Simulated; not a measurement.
AlBW

```
Al B W
1.0
     0.00000    0.00000    3.10200
     3.20160    0.00000    0.00000
    -1.60080    6.95295    0.00000
Al B W
2 2 2
Cartesian
  0.0009 4.2132 0.7489
  1.6019 2.7828 2.3290
  0.0202 6.4432 0.7971
  1.5988 0.5148 2.3392
  1.5562 5.6964 2.3620
  0.0244 1.2085 0.7298
```

Space group P1; not relaxed (largest force 1.2 eV/Å); computed pressure about −4 GPa in this cell.

Method: Kohn-Sham DFT of a periodic cell, LDA, built-in PAW.

Predict the valence pseudo-density and electron localisation function between the atoms.

B–W (2.36 Å): ρ at the midpoint is about 0.5 e/Å³; the ELF peaks at about 0.60 in the valence shell of B, 0.8 Å from its nucleus, and is about 0.30 at the midpoint: no localised pair shows between them.
B–W (2.42 Å): ρ is about 0.45 e/Å³ halfway; the ELF peaks at about 0.55 in the valence shell of B, 0.8 Å from its nucleus, and is about 0.25 at the midpoint; no localised pair shows between them.

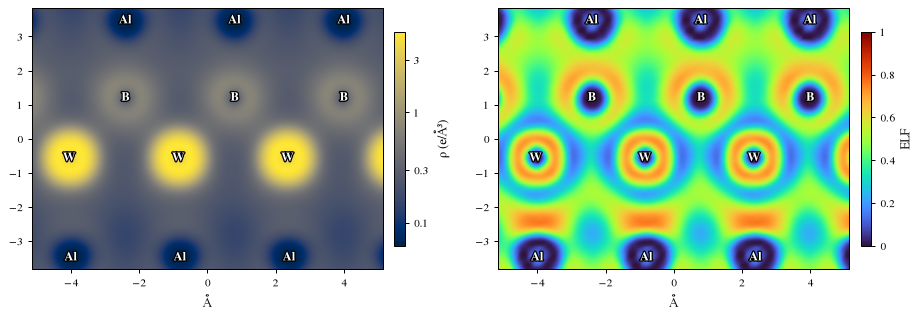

Computed valence pseudo-density and electron localisation function on the (100) plane of the conventional cell, in this order. 

The density is the valence pseudo-density of a PAW calculation; it isn't the true density close to the nuclei.

Run time: the LDA band structure behind this (6 atoms in its input) took 47 s on 2 threads of AMD EPYC 7R43 (Zen 3), with a peak memory of 0.93 GiB. Command: `dft run input.yaml --threads 2 --pin off --max-ram 5632MiB --backend cpu --events-out ev --progress --plain --runs-dir out`. The host was shared, so the time is rough. The program was a development build.
